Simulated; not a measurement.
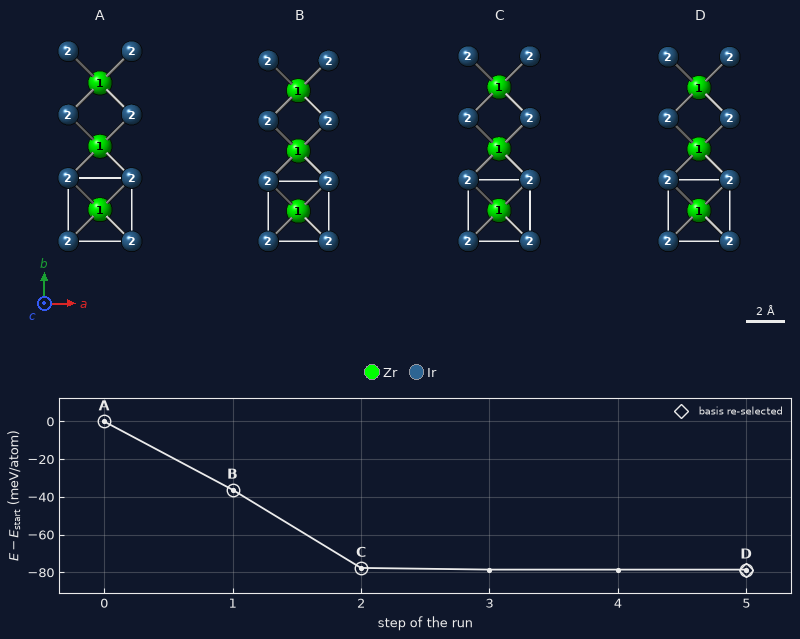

Frames of a relaxation of crystalline ZrIr (set up in Pm-3m), marked on the history of the run. A ball-and-stick model of the cell of the calculation, repeated 1 × 3 × 1 with one cell outlined, seen along the c axis.

Level of theory: DFT, PBE, all-electron LAPW, scalar-relativistic; changed: scf.mixing.algorithm = "broyden", scf.mixing.beta = 0.2.

The input:
```yaml
crystal:
  lattice:
    - [3.4042201146, 0.0, 0.0]
    - [0.0, 3.4042201146, 0.0]
    - [0.0, 0.0, 3.4042201146]
  atoms:
    - { symbol: Zr, position: [0.5, 0.5, 0.5] }
    - { symbol: Ir, position: [0.0, 0.0, 0.0] }
kpoints:
  mp_grid: { grid: [10, 10, 10] }
scf:
  occupations: { method: fermi_dirac, width: 0.05 }
  mixing: { algorithm: broyden, beta: 0.2 }
hamiltonian:
  xc: pbe
  pseudopotentials: { kind: all_electron, lapw: { basis_error: 0.001 } }
output:
  forces: true
  stress: true
relax:
  f_tol: 0.005
  max_steps: 80
  cell: {}
```

Run as
```bash
dft run input.yaml --threads 1 --pin off --max-ram 2048MiB --backend cpu --events-out ev --progress --plain --runs-dir out
```

**What happens along the run?**

No atom moves by more than 0.005 Å relative to the cell. The volume changes by −8.5 %, with a = b = c 3.404 → 3.305 Å (−2.9 %). Among the contacts that change: Zr1–Zr1 3.404 → 3.305 Å, Zr1–Ir2 2.948 → 2.862 Å. The space group stays Pm-3m (No. 221). The energy falls by 78.5 meV per atom in 4 accepted moves (5 points after the start). All forces vanish by symmetry, so only the cell relaxes. The pressure goes from −13.90 to 0.00 GPa. The SCF was repeated once at an unchanged geometry on a basis and grid sized afresh for the cell, which shifted the energy by less than 0.05 meV per atom at most. From step 0 to 1: volume −13.9 %, energy −36.2 meV per atom. From step 1 to 2: volume +7.3 %, energy −41.4 meV per atom. From step 2 to 5: volume −0.9 %, energy −0.9 meV per atom.

```csv
step,"E − E(0), meV/atom","pressure, GPa","volume, Å³/atom",note
0,0.00,-13.90,19.725,
1,-36.19,13.32,16.979,
2,-77.61,-1.72,18.220,
3,-78.50,-0.17,18.069,
4,-78.51,0.00,18.053,
5,-78.51,0.00,18.053,"same geometry, new basis"
```

Timing: the run behind this (2 atoms in its input) took 1.9 min of wall time on one thread of Arm Neoverse V1, with a peak memory of 0.41 GiB. The host was shared, and the program was a development build.
